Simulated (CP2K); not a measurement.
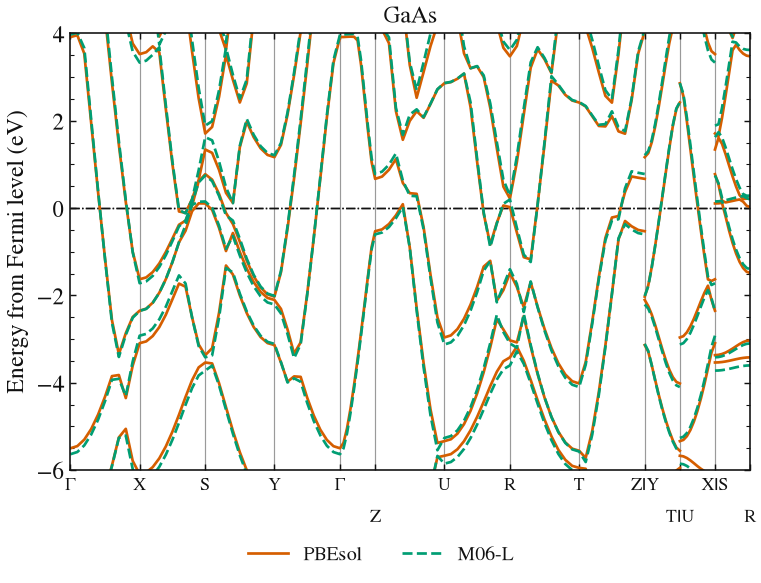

Band structures of GaAs, space group Pmm2 (No. 25), 2 atoms in the cell (a = 2.68 Å, b = 5.27 Å, c = 2.82 Å, α = 90.00°, β = 90.00°, γ = 90.00°), by two methods on the same cell. Each is counted from its own Fermi level.

**What changes from one method to the other?**

Both give a metal. Levels within 1 eV of the Fermi level differ by 0.07 eV on average and by 0.22 eV at most (between X and S).

Settings. PBEsol: POTENTIAL_UZH As GTH-PBE-q5, Ga GTH-PBE-q13; TZVP-MOLOPT-PBE-GTH basis, no spin polarisation, no spin-orbit coupling, 10×5×9 k mesh, Fermi-Dirac smearing of 0.05 eV (CP2K 2026.2). M06-L: POTENTIAL_UZH As GTH-PBE-q5, Ga GTH-PBE-q13; TZVP-MOLOPT-PBE-GTH basis, no spin polarisation, no spin-orbit coupling, 10×5×9 k mesh, Fermi-Dirac smearing of 0.05 eV (CP2K).

In reduced coordinates of the cell that was run, X is (−0.5, 0, 0), S is (−0.5, 0, −0.5), Y is (0, 0, −0.5), Z is (0, −0.5, 0), U is (−0.5, −0.5, 0), R is (−0.5, −0.5, −0.5) and T is (0, −0.5, −0.5). The potentials were made for another functional. The basis of atomic orbitals isn't converged, which shifts gaps and empty levels. Spin-orbit coupling is left out, which matters for As. The usual form of GaAs is zincblende.

Wall-clock times with 2 atoms in the input: PBEsol band structure, 30 s; M06-L band structure, 71 s. They ran on one thread of Arm Neoverse V2. Launch command: `OMP_NUM_THREADS=1 cp2k.psmp -i gaas_bands.inp -o gaas_bands.out`. This isn't a like-for-like benchmark. The hosts were shared with other jobs, which can slow a run.
